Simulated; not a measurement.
## Run report: BaO, nudged elastic band (part 2 of 2)

Continued. System: BaO (2 atoms in the cell). Method: DFT, LDA, PAW with the program's default frozen-core files, scalar-relativistic, no spin polarisation; cutoff 420 eV, 7×7×7 k-mesh, Fermi–Dirac smearing of 0.02 eV. The structure derives from an entry of the Crystallography Open Database. It belongs to a series of runs on one base structure; here: atom 2 (O) and its images move by one cell vector a.

Geometry of the input (Å; fractional positions):
```
0.0000  2.7500  2.7500
2.7500  0.0000  2.7500
2.7500  2.7500  0.0000
Ba 0.0000  0.0000  0.0000
O  0.5000  0.5000  0.5000
```

Log, continued
```
NEB image 2
SCF 73 converged in 6 iterations: F = -6336.666634 eV  dr2 = 4.16e-9
NEB image 3
SCF 74 converged in 6 iterations: F = -6336.768838 eV  dr2 = 4.48e-12
NEB iter  14: max|band force component| = 1.288e-2 eV/Å  barrier→ = 1.2242 eV  barrier← = 1.2242 eV  CI = image 1  Δτ_max = 0.0008 Å  (18 SCF iters)
NEB image 1
preconditioner: auto → none  [insulator: Δε(μ)=0.703 eV  Ē_g=13.162 eV  σ=0.020 eV  W_gap=1.00  n_scr=14 (ndim 8)  ℏωp=21.5 eV  f_vac=0.003  D(μ)=0.00/eV (n_scr^D=0)  ε∞_Penn≈3.7]
SCF 75 converged in 6 iterations: F = -6336.363763 eV  dr2 = 5.12e-14
NEB image 2
NSCF: frozen V_eff on 172 k-points
NEB image 3
NSCF: frozen V_eff on 172 k-points
NEB image 1
NSCF: frozen V_eff on 172 k-points
the band table was solved once a step of the walk had ended and its energy, with any forces and stress, was formed, with the checks that follow a solve (13874 applications of the Hamiltonian). They found nothing against the state; the energy, forces and stress were not computed again (output.eigenvalues in the input reference)
NEB image 1, as the band closes
preconditioner: auto → none  [insulator: Δε(μ)=0.703 eV  Ē_g=13.161 eV  σ=0.020 eV  W_gap=1.00  n_scr=14 (ndim 8)  ℏωp=21.5 eV  f_vac=0.003  D(μ)=0.00/eV (n_scr^D=0)  ε∞_Penn≈3.7]
SCF 76 converged in 6 iterations: F = -6336.363763 eV  dr2 = 1.18e-20
NEB point 1 about image 1
preconditioner: auto → none  [insulator: Δε(μ)=0.740 eV  Ē_g=13.189 eV  σ=0.020 eV  W_gap=1.00  n_scr=14 (ndim 8)  ℏωp=21.5 eV  f_vac=0.004  D(μ)=0.00/eV (n_scr^D=0)  ε∞_Penn≈3.7]
SCF 77 converged in 6 iterations: F = -6336.384511 eV  dr2 = 2.97e-10
NEB point 2 about image 1
preconditioner: auto → none  [insulator: Δε(μ)=0.764 eV  Ē_g=13.135 eV  σ=0.020 eV  W_gap=1.00  n_scr=14 (ndim 8)  ℏωp=21.5 eV  f_vac=0.002  D(μ)=0.00/eV (n_scr^D=0)  ε∞_Penn≈3.7]
SCF 78 converged in 6 iterations: F = -6336.383470 eV  dr2 = 2.33e-10
NEB point 3 about image 1
preconditioner: auto → none  [insulator: Δε(μ)=0.628 eV  Ē_g=13.169 eV  σ=0.020 eV  W_gap=1.00  n_scr=14 (ndim 8)  ℏωp=21.5 eV  f_vac=0.003  D(μ)=0.00/eV (n_scr^D=0)  ε∞_Penn≈3.7]
SCF 79 converged in 6 iterations: F = -6336.321962 eV  dr2 = 2.22e-11
NEB point 4 about image 1
preconditioner: auto → none  [insulator: Δε(μ)=0.621 eV  Ē_g=13.169 eV  σ=0.020 eV  W_gap=1.00  n_scr=14 (ndim 8)  ℏωp=21.5 eV  f_vac=0.003  D(μ)=0.00/eV (n_scr^D=0)  ε∞_Penn≈3.7]
SCF 80 converged in 6 iterations: F = -6336.321037 eV  dr2 = 2.08e-11
NEB point 5 about image 1
preconditioner: auto → none  [insulator: Δε(μ)=0.606 eV  Ē_g=13.174 eV  σ=0.020 eV  W_gap=1.00  n_scr=14 (ndim 8)  ℏωp=21.5 eV  f_vac=0.003  D(μ)=0.00/eV (n_scr^D=0)  ε∞_Penn≈3.7]
SCF 81 converged in 6 iterations: F = -6336.296687 eV  dr2 = 1.07e-10
NEB point 6 about image 1
preconditioner: auto → none  [insulator: Δε(μ)=0.642 eV  Ē_g=13.173 eV  σ=0.020 eV  W_gap=1.00  n_scr=14 (ndim 8)  ℏωp=21.5 eV  f_vac=0.003  D(μ)=0.00/eV (n_scr^D=0)  ε∞_Penn≈3.7]
SCF 82 converged in 6 iterations: F = -6336.300070 eV  dr2 = 2.19e-10
NEB point between images 0 and 1
preconditioner: auto → none  [insulator: Δε(μ)=2.610 eV  Ē_g=12.903 eV  σ=0.020 eV  W_gap=1.00  n_scr=14 (ndim 8)  ℏωp=21.5 eV  f_vac=0.000  D(μ)=0.00/eV (n_scr^D=0)  ε∞_Penn≈3.8]
SCF 83 converged in 6 iterations: F = -6337.383841 eV  dr2 = 4.35e-8
NEB point between images 1 and 2
preconditioner: auto → none  [insulator: Δε(μ)=2.049 eV  Ē_g=13.263 eV  σ=0.020 eV  W_gap=1.00  n_scr=14 (ndim 8)  ℏωp=21.5 eV  f_vac=0.008  D(μ)=0.00/eV (n_scr^D=0)  ε∞_Penn≈3.6]
SCF 84 converged in 6 iterations: F = -6337.074390 eV  dr2 = 2.17e-8
NEB point between images 2 and 3
preconditioner: auto → none  [insulator: Δε(μ)=0.984 eV  Ē_g=13.301 eV  σ=0.020 eV  W_gap=1.00  n_scr=14 (ndim 8)  ℏωp=21.5 eV  f_vac=0.006  D(μ)=0.00/eV (n_scr^D=0)  ε∞_Penn≈3.6]
SCF 85 converged in 6 iterations: F = -6336.348671 eV  dr2 = 1.22e-8
NEB point between images 3 and 4
preconditioner: auto → none  [insulator: Δε(μ)=2.721 eV  Ē_g=13.036 eV  σ=0.020 eV  W_gap=1.00  n_scr=14 (ndim 8)  ℏωp=21.5 eV  f_vac=0.000  D(μ)=0.00/eV (n_scr^D=0)  ε∞_Penn≈3.7]
SCF 86 converged in 6 iterations: F = -6337.482824 eV  dr2 = 2.80e-9
NEB point between images 0 and 1
preconditioner: auto → none  [insulator: Δε(μ)=1.541 eV  Ē_g=12.854 eV  σ=0.020 eV  W_gap=1.00  n_scr=14 (ndim 8)  ℏωp=21.5 eV  f_vac=0.001  D(μ)=0.00/eV (n_scr^D=0)  ε∞_Penn≈3.8]
SCF 87 converged in 6 iterations: F = -6337.571803 eV  dr2 = 6.61e-8
NEB point between images 0 and 1
preconditioner: auto → none  [insulator: Δε(μ)=1.910 eV  Ē_g=13.018 eV  σ=0.020 eV  W_gap=1.00  n_scr=14 (ndim 8)  ℏωp=21.5 eV  f_vac=0.000  D(μ)=0.00/eV (n_scr^D=0)  ε∞_Penn≈3.7]
SCF 88 converged in 6 iterations: F = -6336.831397 eV  dr2 = 4.12e-8
NEB point between images 1 and 2
preconditioner: auto → none  [insulator: Δε(μ)=1.348 eV  Ē_g=13.260 eV  σ=0.020 eV  W_gap=1.00  n_scr=14 (ndim 8)  ℏωp=21.5 eV  f_vac=0.006  D(μ)=0.00/eV (n_scr^D=0)  ε∞_Penn≈3.6]
SCF 89 converged in 6 iterations: F = -6336.655070 eV  dr2 = 4.95e-9
NEB point between images 1 and 2
preconditioner: auto → none  [insulator: Δε(μ)=2.155 eV  Ē_g=13.256 eV  σ=0.020 eV  W_gap=1.00  n_scr=14 (ndim 8)  ℏωp=21.5 eV  f_vac=0.009  D(μ)=0.00/eV (n_scr^D=0)  ε∞_Penn≈3.6]
SCF 90 converged in 6 iterations: F = -6337.133621 eV  dr2 = 9.40e-9
NEB point between images 2 and 3
preconditioner: auto → none  [insulator: Δε(μ)=1.899 eV  Ē_g=13.398 eV  σ=0.020 eV  W_gap=1.00  n_scr=14 (ndim 8)  ℏωp=21.5 eV  f_vac=0.010  D(μ)=0.00/eV (n_scr^D=0)  ε∞_Penn≈3.6]
SCF 91 converged in 6 iterations: F = -6336.591736 eV  dr2 = 2.12e-9
NEB point between images 2 and 3
preconditioner: auto → none  [insulator: Δε(μ)=0.774 eV  Ē_g=13.145 eV  σ=0.020 eV  W_gap=1.00  n_scr=14 (ndim 8)  ℏωp=21.5 eV  f_vac=0.001  D(μ)=0.00/eV (n_scr^D=0)  ε∞_Penn≈3.7]
SCF 92 converged in 6 iterations: F = -6336.344446 eV  dr2 = 1.26e-8
NEB point between images 3 and 4
preconditioner: auto → none  [insulator: Δε(μ)=2.726 eV  Ē_g=13.104 eV  σ=0.020 eV  W_gap=1.00  n_scr=14 (ndim 8)  ℏωp=21.5 eV  f_vac=0.000  D(μ)=0.00/eV (n_scr^D=0)  ε∞_Penn≈3.7]
SCF 93 converged in 6 iterations: F = -6337.206247 eV  dr2 = 2.94e-9
NEB point between images 3 and 4
preconditioner: auto → none  [insulator: Δε(μ)=1.789 eV  Ē_g=12.992 eV  σ=0.020 eV  W_gap=1.00  n_scr=14 (ndim 8)  ℏωp=21.5 eV  f_vac=0.000  D(μ)=0.00/eV (n_scr^D=0)  ε∞_Penn≈3.7]
SCF 94 converged in 6 iterations: F = -6337.576933 eV  dr2 = 3.87e-8
NEB point between images 0 and 1
preconditioner: auto → none  [insulator: Δε(μ)=1.144 eV  Ē_g=13.088 eV  σ=0.020 eV  W_gap=1.00  n_scr=14 (ndim 8)  ℏωp=21.5 eV  f_vac=0.000  D(μ)=0.00/eV (n_scr^D=0)  ε∞_Penn≈3.7]
SCF 95 converged in 6 iterations: F = -6336.514305 eV  dr2 = 1.41e-9
NEB point between images 2 and 3
preconditioner: auto → none  [insulator: Δε(μ)=1.445 eV  Ē_g=13.360 eV  σ=0.020 eV  W_gap=1.00  n_scr=14 (ndim 8)  ℏωp=21.5 eV  f_vac=0.008  D(μ)=0.00/eV (n_scr^D=0)  ε∞_Penn≈3.6]
SCF 96 converged in 6 iterations: F = -6336.474923 eV  dr2 = 5.35e-9
NEB point between images 2 and 3
preconditioner: auto → none  [insulator: Δε(μ)=0.702 eV  Ē_g=13.225 eV  σ=0.020 eV  W_gap=1.00  n_scr=14 (ndim 8)  ℏωp=21.5 eV  f_vac=0.004  D(μ)=0.00/eV (n_scr^D=0)  ε∞_Penn≈3.7]
SCF 97 converged in 6 iterations: F = -6336.282757 eV  dr2 = 7.48e-9
NEB point between images 2 and 3
preconditioner: auto → none  [insulator: Δε(μ)=1.229 eV  Ē_g=13.068 eV  σ=0.020 eV  W_gap=1.00  n_scr=14 (ndim 8)  ℏωp=21.5 eV  f_vac=0.000  D(μ)=0.00/eV (n_scr^D=0)  ε∞_Penn≈3.7]
SCF 98 converged in 6 iterations: F = -6336.528315 eV  dr2 = 4.36e-8
NEB point between images 2 and 3
preconditioner: auto → none  [insulator: Δε(μ)=0.694 eV  Ē_g=13.220 eV  σ=0.020 eV  W_gap=1.00  n_scr=14 (ndim 8)  ℏωp=21.5 eV  f_vac=0.004  D(μ)=0.00/eV (n_scr^D=0)  ε∞_Penn≈3.7]
SCF 99 converged in 6 iterations: F = -6336.282447 eV  dr2 = 8.73e-9
NEB point between images 2 and 3
preconditioner: auto → none  [insulator: Δε(μ)=0.815 eV  Ē_g=13.217 eV  σ=0.020 eV  W_gap=1.00  n_scr=14 (ndim 8)  ℏωp=21.5 eV  f_vac=0.004  D(μ)=0.00/eV (n_scr^D=0)  ε∞_Penn≈3.7]
SCF 100 converged in 6 iterations: F = -6336.374162 eV  dr2 = 1.28e-8
NEB point between images 2 and 3
preconditioner: auto → none  [insulator: Δε(μ)=1.589 eV  Ē_g=13.355 eV  σ=0.020 eV  W_gap=1.00  n_scr=14 (ndim 8)  ℏωp=21.5 eV  f_vac=0.009  D(μ)=0.00/eV (n_scr^D=0)  ε∞_Penn≈3.6]
SCF 101 converged in 6 iterations: F = -6336.609474 eV  dr2 = 5.31e-9
NEB point between images 2 and 3
preconditioner: auto → none  [insulator: Δε(μ)=1.078 eV  Ē_g=13.292 eV  σ=0.020 eV  W_gap=1.00  n_scr=14 (ndim 8)  ℏωp=21.5 eV  f_vac=0.006  D(μ)=0.00/eV (n_scr^D=0)  ε∞_Penn≈3.6]
SCF 102 converged in 6 iterations: F = -6336.473792 eV  dr2 = 1.15e-8
NEB point between images 2 and 3
preconditioner: auto → none  [insulator: Δε(μ)=2.069 eV  Ē_g=13.400 eV  σ=0.020 eV  W_gap=1.00  n_scr=14 (ndim 8)  ℏωp=21.5 eV  f_vac=0.010  D(μ)=0.00/eV (n_scr^D=0)  ε∞_Penn≈3.6]
SCF 103 converged in 7 iterations: F = -6336.695405 eV  dr2 = 2.92e-9
NEB point between images 2 and 3
preconditioner: auto → none  [insulator: Δε(μ)=1.018 eV  Ē_g=13.102 eV  σ=0.020 eV  W_gap=1.00  n_scr=14 (ndim 8)  ℏωp=21.5 eV  f_vac=0.000  D(μ)=0.00/eV (n_scr^D=0)  ε∞_Penn≈3.7]
SCF 104 converged in 6 iterations: F = -6336.459737 eV  dr2 = 2.66e-8
NEB point between images 2 and 3
preconditioner: auto → none  [insulator: Δε(μ)=0.826 eV  Ē_g=13.222 eV  σ=0.020 eV  W_gap=1.00  n_scr=14 (ndim 8)  ℏωp=21.5 eV  f_vac=0.004  D(μ)=0.00/eV (n_scr^D=0)  ε∞_Penn≈3.7]
SCF 105 converged in 6 iterations: F = -6336.378545 eV  dr2 = 1.33e-8
NEB point between images 2 and 3
preconditioner: auto → none  [insulator: Δε(μ)=1.608 eV  Ē_g=13.356 eV  σ=0.020 eV  W_gap=1.00  n_scr=14 (ndim 8)  ℏωp=21.5 eV  f_vac=0.009  D(μ)=0.00/eV (n_scr^D=0)  ε∞_Penn≈3.6]
SCF 106 converged in 6 iterations: F = -6336.617770 eV  dr2 = 5.21e-9
NEB point between images 2 and 3
preconditioner: auto → none  [insulator: Δε(μ)=1.103 eV  Ē_g=13.295 eV  σ=0.020 eV  W_gap=1.00  n_scr=14 (ndim 8)  ℏωp=21.5 eV  f_vac=0.007  D(μ)=0.00/eV (n_scr^D=0)  ε∞_Penn≈3.6]
SCF 107 converged in 6 iterations: F = -6336.483842 eV  dr2 = 1.10e-8
NEB point between images 2 and 3
preconditioner: auto → none  [insulator: Δε(μ)=2.075 eV  Ē_g=13.400 eV  σ=0.020 eV  W_gap=1.00  n_scr=14 (ndim 8)  ℏωp=21.5 eV  f_vac=0.010  D(μ)=0.00/eV (n_scr^D=0)  ε∞_Penn≈3.6]
SCF 108 converged in 7 iterations: F = -6336.699099 eV  dr2 = 2.87e-9
NEB point between images 2 and 3
SCF iter   1: F=—  HF=-6336.646841 eV  |F-HF|=—  |Δ(HF+E_count)|=         —  Δρ=4.79e-2  dr2=7.00e-1  ethr=3.10e-3  ⟨swp⟩=8.8  Hψ=18219  notcnv=0
preconditioner: auto → none  [insulator: Δε(μ)=1.004 eV  Ē_g=13.105 eV  σ=0.020 eV  W_gap=1.00  n_scr=14 (ndim 8)  ℏωp=21.5 eV  f_vac=0.000  D(μ)=0.00/eV (n_scr^D=0)  ε∞_Penn≈3.7]
SCF iter   2: F=—  HF=-6336.458747 eV  |F-HF|=—  |Δ(HF+E_count)|=   1.88e-1  Δρ=1.71e-2  dr2=6.60e-2  ethr=3.10e-3  ⟨swp⟩=3.3  Hψ=5218  notcnv=0
SCF iter   3: F=—  HF=-6336.454019 eV  |F-HF|=—  |Δ(HF+E_count)|=   4.73e-3  Δρ=4.61e-3  dr2=4.52e-3  ethr=4.12e-4  ⟨swp⟩=2.0  Hψ=2752  notcnv=0
SCF iter   4: F=—  HF=-6336.454512 eV  |F-HF|=—  |Δ(HF+E_count)|=   4.93e-4  Δρ=3.61e-4  dr2=2.14e-5  ethr=2.82e-5  ⟨swp⟩=2.3  Hψ=2914  notcnv=0
SCF iter   5: F=—  HF=-6336.454527 eV  |F-HF|=—  |Δ(HF+E_count)|=   1.51e-5  Δρ=6.79e-5  dr2=7.80e-7  ethr=1.33e-7  ⟨swp⟩=2.2  Hψ=3334  notcnv=0
SCF iter   6: F=-6336.454527 eV  HF=-6336.454527 eV  |F-HF|=1.84e-8  |Δ(HF+E_count)|=   8.45e-8  Δρ=8.91e-6  dr2=2.50e-8  ethr=6.25e-10  ⟨swp⟩=5.1  Hψ=8153  notcnv=0
SCF 109 converged in 6 iterations: F = -6336.454527 eV  dr2 = 2.50e-8
NEB iter  15: max|band force component| = 1.642e-2 eV/Å  barrier→ = 1.2242 eV  barrier← = 1.2242 eV  CI = image 1  Δτ_max = 0.0000 Å  (212 SCF iters)
```

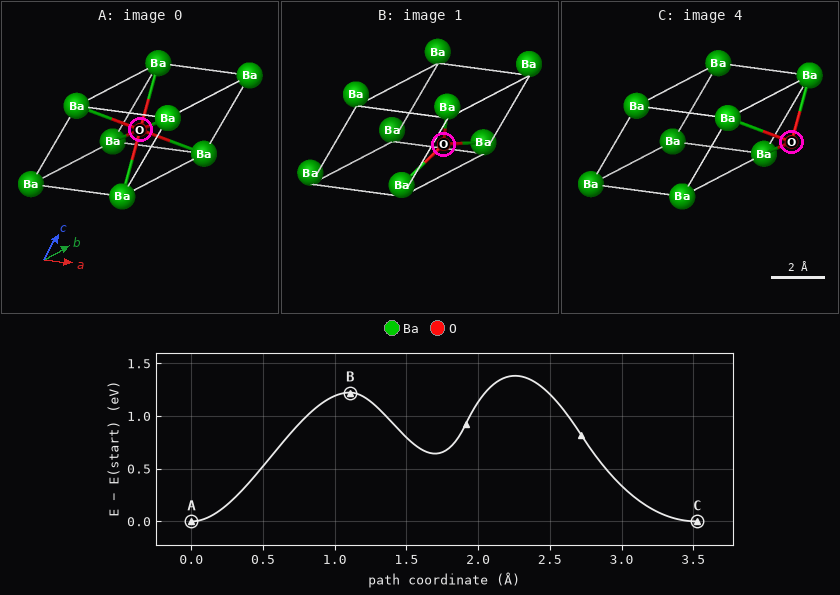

**Figure 1.** Images of the last band (counted from 0; ball-and-stick, reduced simulation cell, seen at an oblique angle), with the moving atom and its periodic copies ringed, above the energy along the path; the line is a cubic interpolation that uses the forces. The highest image is number 1, 1.224 eV above the start and 1.224 eV above the end (the climbing image); start and end have the same energy. The path is 3.53 Å long, and O2 moves most (3.89 Å). The band converged in 15 iterations.

```
SCF converged after 6 iterations
Free energy (F): -6336.363763 eV
Harris-Foulkes:  -6336.363763 eV  (|F-HF|=3.64e-12)
Internal energy: -6336.363763 eV  (E = F + TS)
E sigma→0 (E₀):  -6336.363763 eV
Fermi energy:    9.802751 eV
--- Per-component energies (eV) ---
  E_band       = -14.826114
  E_kinetic    = 354.065850
  E_local      = -660.990872  (includes V_loc(G=0)·N_el)
  E_nonlocal   = 112.082148
  E_hartree    = 245.501250
  E_xc         = -243.611147
  E_vxc        = -234.629976  (∫ρ·V_xc dr)
  E_paw        = -5205.862953  (= ΣΔE_a)
  E_vpaw       = -76.358276  (= ΣTr[D̂ρ^β])
  E_aug_tail   = 0.002512  (compensation charges beyond the density's cutoff)
  E_ewald      = -937.929988
  E_core_change = 0.379437  (= ΣΔE_core)
  E_smearing   = -0.000000  (= −TS)
  E_closure    = -0.000000  (closes the sum)
  Σ components = -6336.363763   (vs F -6336.363763, Δ=0.00e0)
--- Forces (eV/Å), atoms counted from 1 ---
  atom   1  Ba     0.00138550    -0.00011935    -0.00011642
  atom   2  O     -0.00138339     0.00011900     0.00011609
  max |Σ_I F_I| component: 2.12e-6 eV/Å
--- Band table (eV; the first three rows and the last of 172) ---
  k-point 0: bands = ["-16.9266", "-6.5610", "-1.5574", "-1.5571", "-1.2687", "6.5968", "6.5973", "7.3738", "10.1178", "14.6759", "14.8374", "14.8374"]
  k-point 1: bands = ["-16.8442", "-6.9846", "-1.6592", "-1.3753", "-1.2031", "6.5512", "6.9400", "7.2304", "10.6504", "14.2983", "14.7163", "15.1557"]
  k-point 2: bands = ["-16.6471", "-7.8066", "-1.8714", "-1.4983", "-0.7115", "6.6261", "7.0861", "7.7552", "11.5975", "13.4969", "14.4106", "15.9673"]
  k-point 171: bands = ["-16.5995", "-7.0594", "-2.9763", "-1.8702", "-1.4089", "6.3950", "6.7842", "7.3521", "13.5147", "15.3996", "16.3444", "17.4481"]
this run last wrote the band of iteration 15 to [file]; this run last wrote the band within `neb.f_tol` of iteration 14 to [file]
--- NEB band (5 images, 15 band iterations, 568 SCF iterations, 96 more in tests of the images' electronic states and relaxations of end points) ---
  forward barrier  = 1.224158 eV
  backward barrier = 1.224158 eV
  lagrangian_above_aufbau_ev (what the smearing adds, to first order; not taken off the barriers): saddle image -0.000000 eV, end points -0.000000 and -0.000000 eV
  climbing image's point = a first-order saddle point (lowest curvatures found: -12.47 and 25.82 eV/Å²)
  energies are F+E_penalty+E_count in eV, relative to image 0
  image     s (Å)  Δ vs image 0  max|band force component| (eV/Å)
      0    0.0000      0.000000                                 —
  *   1    1.1066      1.224158                          9.566e-4
      2    1.9126      0.921287                          1.642e-2
      3    2.7198      0.819083                          8.986e-4
      4    3.5268      0.000000                                 —
  saddle-point geometry (image 1):
  cell:  # Å, volume = 41.5938 Å³
    - [0.0, 2.75, 2.75]
    - [2.75, 0.0, 2.75]
    - [2.75, 2.75, 0.0]
  atoms:
    - { symbol: Ba, position: [-0.1214230653761755, 0.08213511871386558, 0.08213515933542564] }
    - { symbol: O, position: [0.8714230653761753, 0.41786488128613464, 0.4178648406645743] }
```

The last band as extended XYZ (Å, eV, eV/Å)
```
2
Lattice="0.0000 2.7500 2.7500 2.7500 0.0000 2.7500 2.7500 2.7500 0.0000" Properties=species:S:1:pos:R:3:forces:R:3 image=0 energy=-6337.58792
Ba    0.0000    0.0000    0.0000    0.0000   0.0000   0.0000
O     2.7500    2.7500    2.7500    0.0000   0.0000   0.0000
2
Lattice="0.0000 2.7500 2.7500 2.7500 0.0000 2.7500 2.7500 2.7500 0.0000" Properties=species:S:1:pos:R:3:forces:R:3 image=1 energy=-6336.36376
Ba    0.4517   -0.1080   -0.1080    0.0014  -0.0001  -0.0001
O     2.2983    3.5455    3.5455   -0.0014   0.0001   0.0001
2
Lattice="0.0000 2.7500 2.7500 2.7500 0.0000 2.7500 2.7500 2.7500 0.0000" Properties=species:S:1:pos:R:3:forces:R:3 image=2 energy=-6336.66663
Ba    0.7711   -0.0981   -0.0981   -1.9878   2.0988   2.0988
O     1.9789    4.2231    4.2231    1.9878  -2.0988  -2.0988
2
Lattice="0.0000 2.7500 2.7500 2.7500 0.0000 2.7500 2.7500 2.7500 0.0000" Properties=species:S:1:pos:R:3:forces:R:3 image=3 energy=-6336.76884
Ba    0.3430   -0.0212   -0.0212   -1.1354  -0.7067  -0.7067
O     2.4070    4.8337    4.8337    1.1354   0.7067   0.7067
2
Lattice="0.0000 2.7500 2.7500 2.7500 0.0000 2.7500 2.7500 2.7500 0.0000" Properties=species:S:1:pos:R:3:forces:R:3 image=4 energy=-6337.58792
Ba    0.0000    0.0000    0.0000    0.0000   0.0000   0.0000
O     2.7500    5.5000    5.5000    0.0000   0.0000   0.0000
```

Results in brief

```json
{"quantity": "outcome", "value": "converged"}
{"quantity": "highest image above the start", "value": "1.224 eV"}
{"quantity": "highest image above the end", "value": "1.224 eV"}
{"quantity": "space group of the start (tolerance 0.01 Å)", "value": "Fm-3m (225)"}
{"quantity": "electrons treated", "value": "16"}
{"quantity": "hardware", "value": "4 threads of AMD EPYC 7571, 12 GiB of memory available, shared host"}
{"quantity": "wall time", "value": "12 min (CPU time 41 min)"}
{"quantity": "peak memory", "value": "1 GiB"}
```
